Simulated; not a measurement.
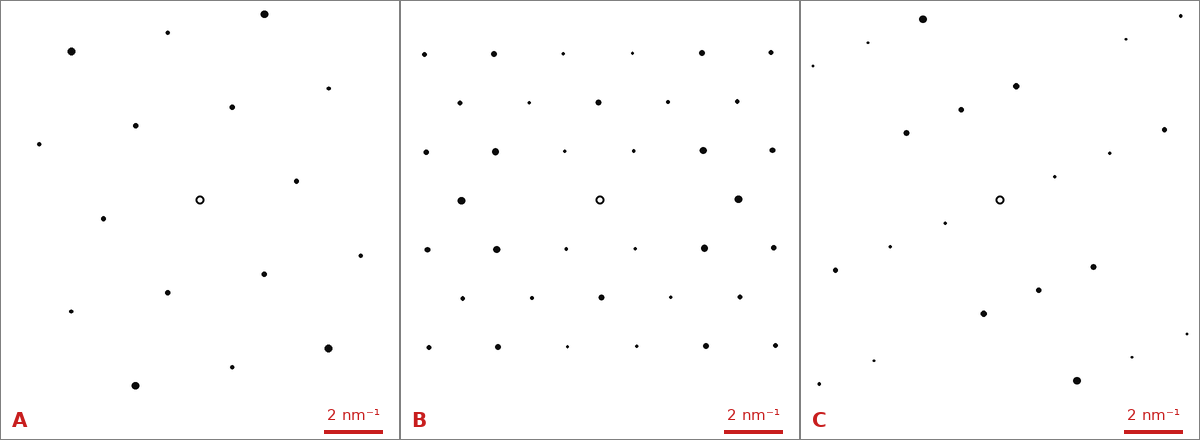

Kinematic zone-axis patterns, calculated for 120 keV electrons with B = 0.5 Å².

All three come from Fe2GeO4, space group R-3 (No. 148), a = 5.81 Å, c = 14.37 Å (hexagonal axes). Structure: coordinates from a relaxation (final pressure about 20 GPa) with DFT, PAW plane waves, pbe+U.

> Assign the zone axes [001], [100], [210] to A, B and C.

A is [001]: hexagonal net of 2 -1 0 at d = 2.91 Å and 1 1 0 at d = 2.91 Å, at 60.0°. B is [100]: oblique net of 0 0 3 at d = 4.79 Å and 0 -1 1 at d = 4.75 Å, at 70.7°. C is [210]: rectangular net of 0 0 3 (weak) at d = 4.79 Å and 1 -2 0 at d = 2.91 Å, at 90.0°.

Run time: the run behind this (14 atoms in its input) took 16 min of wall time on 2 threads of Intel Xeon 6975P-C (Granite Rapids). The host was shared, so the time is rough. The program was a development build.
